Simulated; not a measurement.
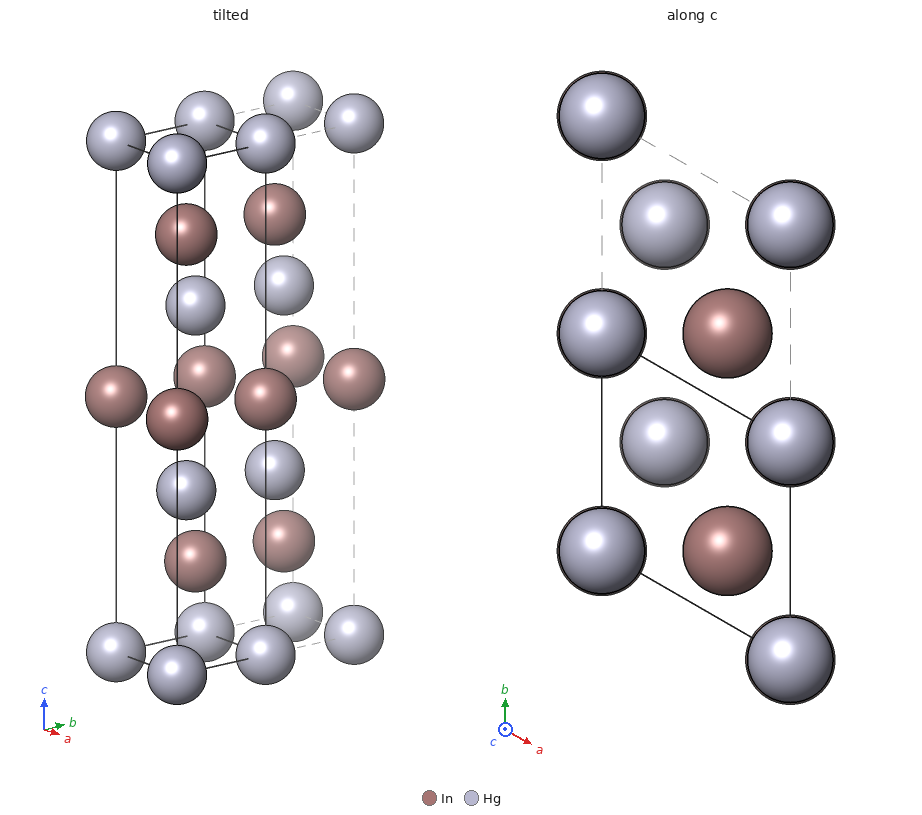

A spheres-only rendering, viewed slightly off an axis and along the c axis. The drawing covers 1×2×1 cells, and the solid lines enclose one conventional unit cell. Cell: a = 3.730 Å, b = 3.730 Å, c = 12.865 Å, α = 90.00°, β = 90.00°, γ = 120.00°.

State composition, symmetry and coordination.

Its composition is InHg. The atoms follow space group R-3m (No. 166); the Bravais lattice is rhombohedral (trigonal R). Content of the cell: 3 In, 3 Hg (Z = 3). Each In atom has six Hg in a distorted octahedral arrangement at about 3.0 Å around it. Hg is surrounded by six In in a distorted octahedral arrangement at about 3.0 Å.

The initial geometry was a structure as deposited in the Crystallography Open Database. This is the structure after a relaxation with DFT r2SCAN, scalar-relativistic, plane waves, PAW.

Timing: the r2SCAN cell relaxation behind this (2 atoms in its input) took 5.8 min on one thread (processor not recorded). The program was a development build.
